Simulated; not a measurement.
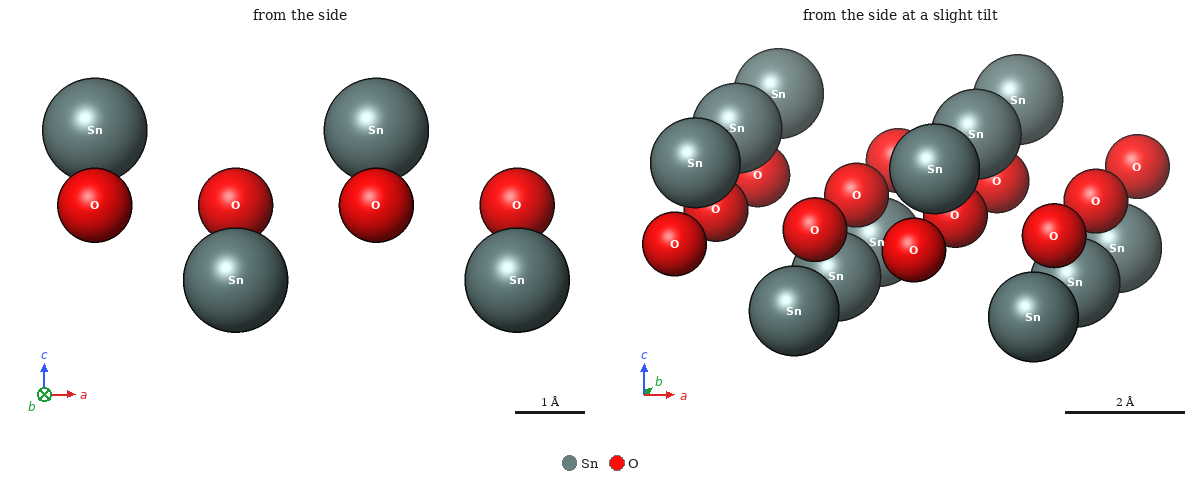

A spheres-only picture of a periodic sheet, seen from the side and from the side at a slight tilt. The surface normal points up in side views; the vacuum is left out. 2×3 cells are drawn in the plane, with atoms at the edges repeated.

The cell holds 2 Sn, 2 O.

**Which elements lie outermost on each side?**

The top face ends in Sn, the bottom face in Sn. The two faces are alike.

**How thick is it?**

About 2.2 Å from the lowest to the highest atom.

**What layers make up the slab, from top to bottom?**

Three planes: Sn / O / Sn.

Provenance: a structure based on an entry of the Materials Project, from which a slab or single sheet was cut. The cell was then strained or its atoms displaced on purpose. The atoms were relaxed in a fixed cell with the program, DFT PBE+D3(BJ), scalar-relativistic, plane waves, PAW.

Time and hardware: the PBE+D3(BJ) relaxation behind this (4 atoms in its input) took 46 s on 2 threads of Arm Neoverse N1, with a peak memory of 0.7 GiB. The host was shared, so the time is rough. The program was a development build.
